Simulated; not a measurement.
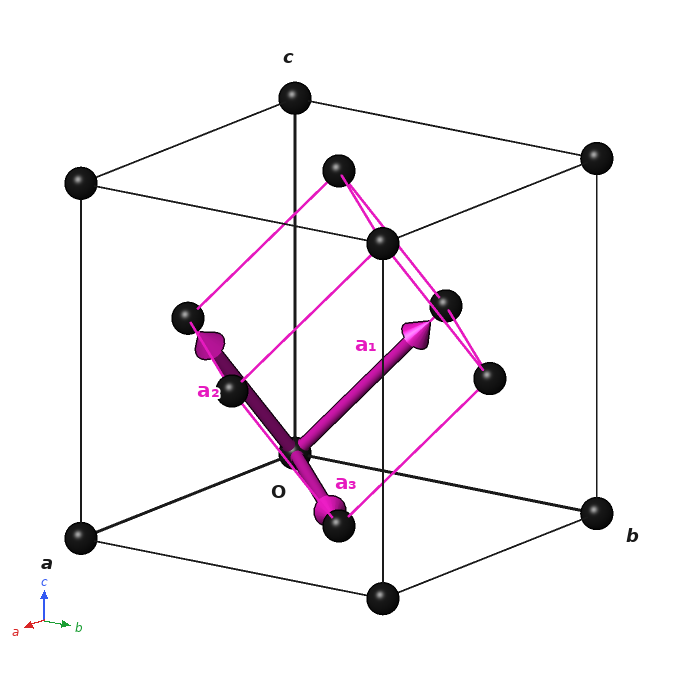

For GaN, coordinates from a relaxation with DFT, LDA, plane waves, PAW: the conventional cell (thin) and a primitive cell (coloured, vectors a₁, a₂, a₃), with the lattice points alone. Geometry calculated from the standardised cell; symmetry tolerance 0.002 Å.

a = 4.455 Å, b = 4.455 Å, c = 4.455 Å, α = 90.00°, β = 90.00°, γ = 90.00°.

Q: What is the centring, and how are the primitive vectors built?

A: F, face-centred cubic, with lattice points at (0, 0, 0), (1/2, 1/2, 0), (1/2, 0, 1/2), (0, 1/2, 1/2). a₁ = 1/2 b + 1/2 c; a₂ = 1/2 a + 1/2 c; a₃ = 1/2 a + 1/2 b.

Q: Give the primitive cell's size and content.

A: Edges 3.150, 3.150, 3.150 Å; angles 60.00°, 60.00°, 60.00°; volume 22.11 Å³, 1/4 of the conventional cell; 2 of its 8 atoms.

Time and hardware: the LDA relaxation behind this (2 atoms in its input) took 3.4 s of wall time on 2 threads of Arm Neoverse V2, with a peak memory of 0.27 GiB. The host was shared with other jobs. The program was a development build.
